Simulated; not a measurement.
Take the following structure.

```cif
data_structure
_symmetry_space_group_name_H-M 'P 1'
_symmetry_Int_Tables_number 1
_cell_length_a 4.8003
_cell_length_b 4.8003
_cell_length_c 5.3403
_cell_angle_alpha 90.000
_cell_angle_beta 90.000
_cell_angle_gamma 90.000
_cell_volume 123.06
loop_
_atom_site_label
_atom_site_type_symbol
_atom_site_fract_x
_atom_site_fract_y
_atom_site_fract_z
_atom_site_occupancy
Zr1 Zr 0.25000 0.25000 0.75000 1
Zr2 Zr 0.75000 0.25000 0.25000 1
Zr3 Zr 0.25000 0.75000 0.25000 1
Zr4 Zr 0.75000 0.75000 0.75000 1
O1 O 0.00000 0.00000 0.00000 1
O2 O 0.50000 0.50000 0.50000 1
```

Summarise the structure in words.

The solid is Zr2O. The symmetry is that of P4_2/nnm (No. 134), on a primitive tetragonal lattice. In the cell are 4 Zr, 2 O, which makes 2 formula units. Zr bonds to two O in a linear arrangement at 2.16 Å. O is linked to four Zr in a distorted tetrahedral arrangement at 2.16 Å. Some metal-metal contacts may not be counted. The bonds build a three-dimensional framework.

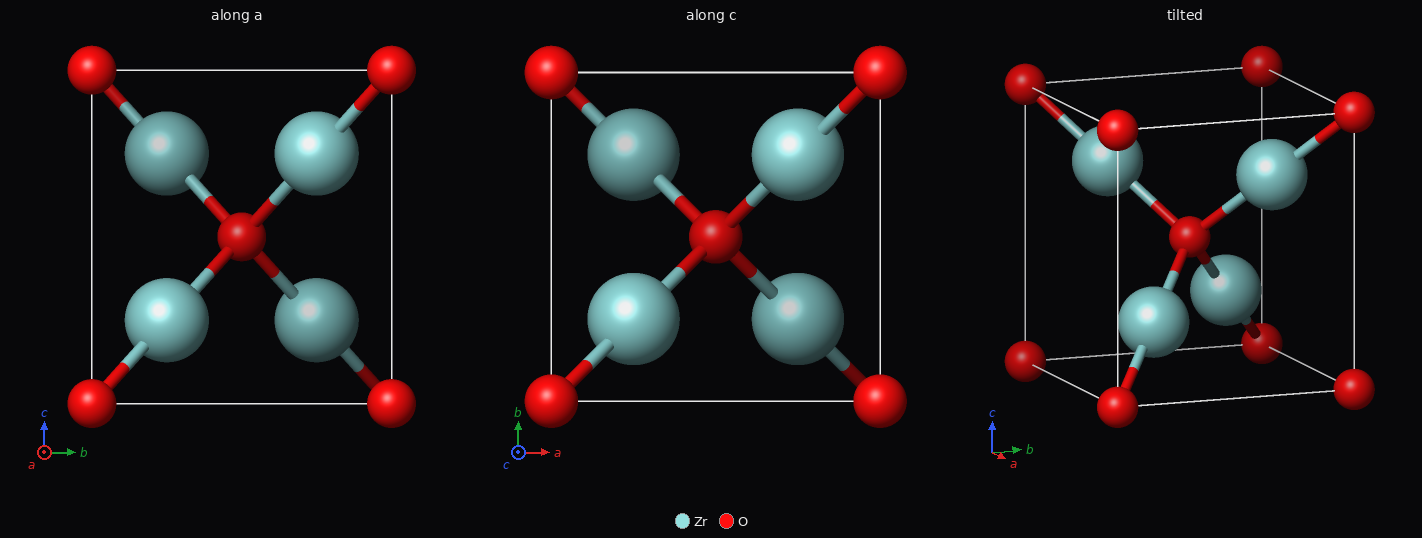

View along the a axis, along the c axis and slightly off an axis, drawn as a ball-and-stick model. The edges of the conventional unit cell are marked. Colours: zirconium light teal, oxygen red.

Its origin is a structure listed in the Materials Project. The cell was then strained or its atoms displaced on purpose. It was run through an electronic-structure code as a DFT input.

At this level of theory the run's own cell isn't at rest (stretched, at -12 GPa), so its distances can differ from those at equilibrium, the more so the softer the solid.

The PBEsol single point behind this (6 atoms in its input) needed 36 s on one thread of Intel Xeon at 2.7 GHz, with a peak memory of 0.65 GiB. Command: `dft run input.yaml --threads 1 --pin off --max-ram 2560MiB --backend cpu --events-out ev --progress --plain --runs-dir out`. The host was shared, and the program was a development build.
